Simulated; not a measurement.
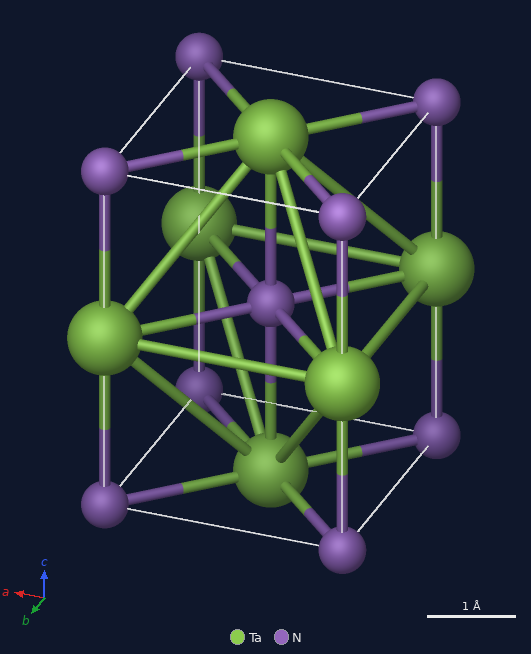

Crystal structure, ball-and-stick style, seen from a general direction. The edges of the conventional unit cell are marked. Cell: a = 2.927 Å, b = 2.927 Å, c = 4.358 Å, α = 90.00°, β = 90.00°, γ = 90.00°.

Characterise what is shown.

The formula is TaN. The atoms follow space group I4/mmm (No. 139); the Bravais lattice is body-centred tetragonal. Content of the cell: 2 Ta, 2 N (Z = 2). Each Ta is bonded to twelve Ta and six N (about 2.9 to 3.0 Å to Ta, 2.1 to 2.2 Å to N). The coordination shell of N holds six Ta in an octahedral arrangement at about 2.1 to 2.2 Å. The bonds build a three-dimensional framework.

The cell started as a structure as deposited in the Crystallography Open Database. The cell was then strained or its atoms displaced on purpose. The program was used for an electronic-structure calculation on it.

At this level of theory the run's own cell isn't at rest (compressed, at 56 GPa), so its distances can differ from those at equilibrium, the more so the softer the solid.

Cost: the PBEsol single point behind this (2 atoms in its input) needed 14 s of wall time on one thread of Intel Xeon at 2.5 GHz (Skylake/Cascade Lake), with a peak memory of 0.42 GiB. The host was shared, so the time is rough. The program was a development build.
